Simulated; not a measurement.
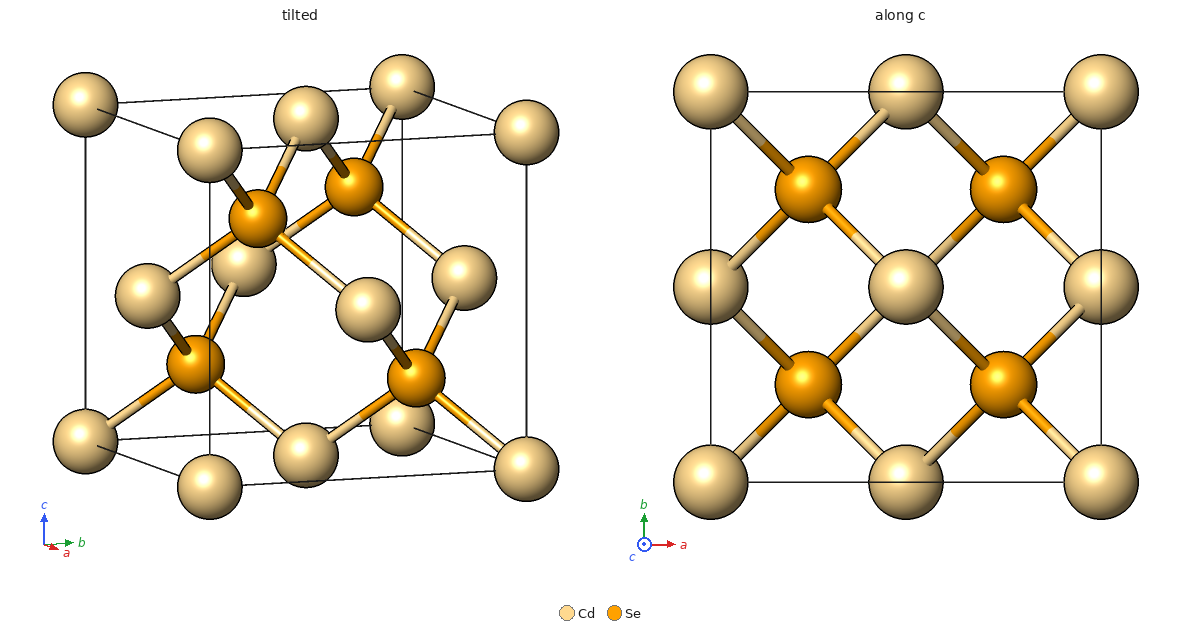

The structure above is drawn in ball-and-stick style and viewed slightly off an axis and along the c axis. The edges of the conventional unit cell are marked.

CdSe, space group F-43m (No. 216), a = 6.14 Å, b = 6.14 Å, c = 6.14 Å, α = 90.00°, β = 90.00°, γ = 90.00°.

Computational set-up: G0W0 on HSE06, plane waves, PAW, an energy cutoff of 420 eV, k-points about 0.44 Å⁻¹ apart, no spin polarisation.

What is the electronic character?

A semiconductor with a GW gap of 1.75 eV on the k-mesh; by the Kohn–Sham levels that the GW step starts from, with a gap of 1.50 eV, direct.

The cell started as a structure listed in the Materials Project. Earlier steps of the study may have refined or changed the cell and positions. An electronic-structure calculation with the program was run on it.

Run time: the run behind this (2 atoms in its input) took 1.8 min of wall time on 2 threads of Arm Neoverse V1, with a peak memory of 0.85 GiB. The host was shared, and the program was a development build.
